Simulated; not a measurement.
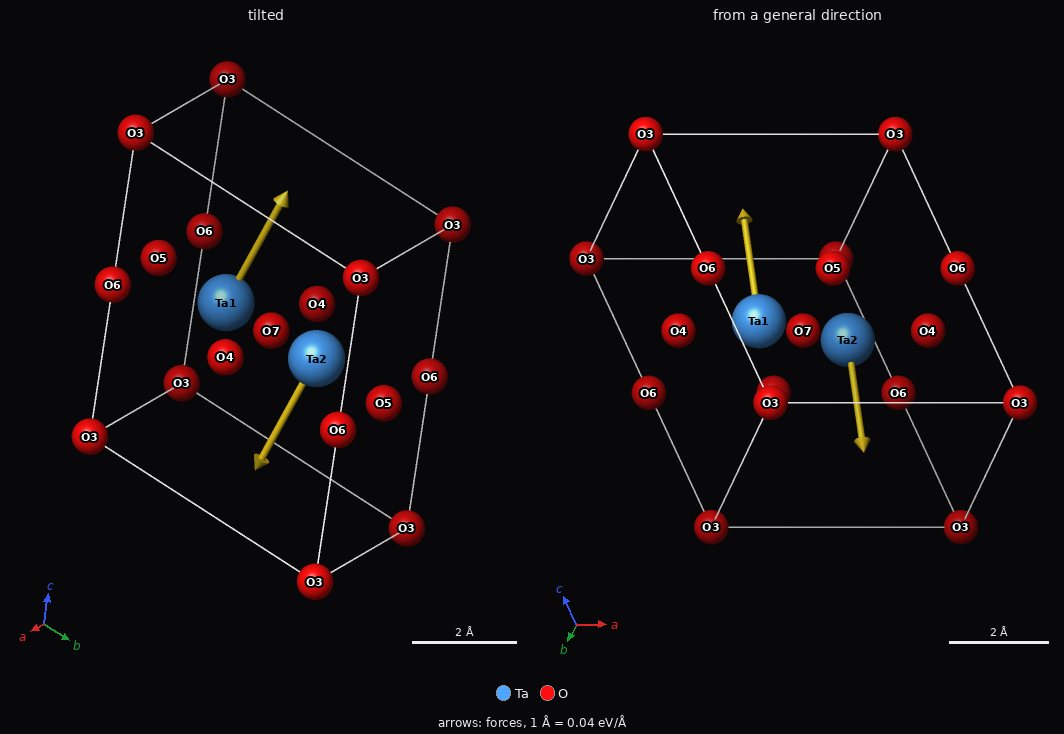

Spheres-only representation of a periodic structure, projected slightly off an axis and from a general direction. The cell (the run's own, in a reduced setting) is outlined; an atom on or near a face, edge or corner is repeated at each equivalent position. The arrows are the computed forces on the atoms.

System: Ta₂O₅. Computational set-up: DFT, PBE0, plane waves, PAW, a 420 eV plane-wave basis, k-points about 0.42 Å⁻¹ apart, no spin polarisation.

### Judging by the arrows, is the geometry relaxed?

No. The atoms still feel forces of up to about 0.084 eV/Å, above a usual threshold of 0.01 to 0.03 eV/Å.

### Name the atom under the greatest force.

Ta1 and Ta2, about 0.084 eV/Å.

It goes back to a structure listed in the Materials Project. Earlier steps of the study may have refined or changed the cell and positions. It was the input of a calculation with the program.

Run time: the PBE0 single point behind this (7 atoms in its input) took 1.7 min of wall time on 4 threads of AMD EPYC 7R43 (Zen 3), with a peak memory of 2 GiB. The host was shared, so the time is rough. The program was a development build.
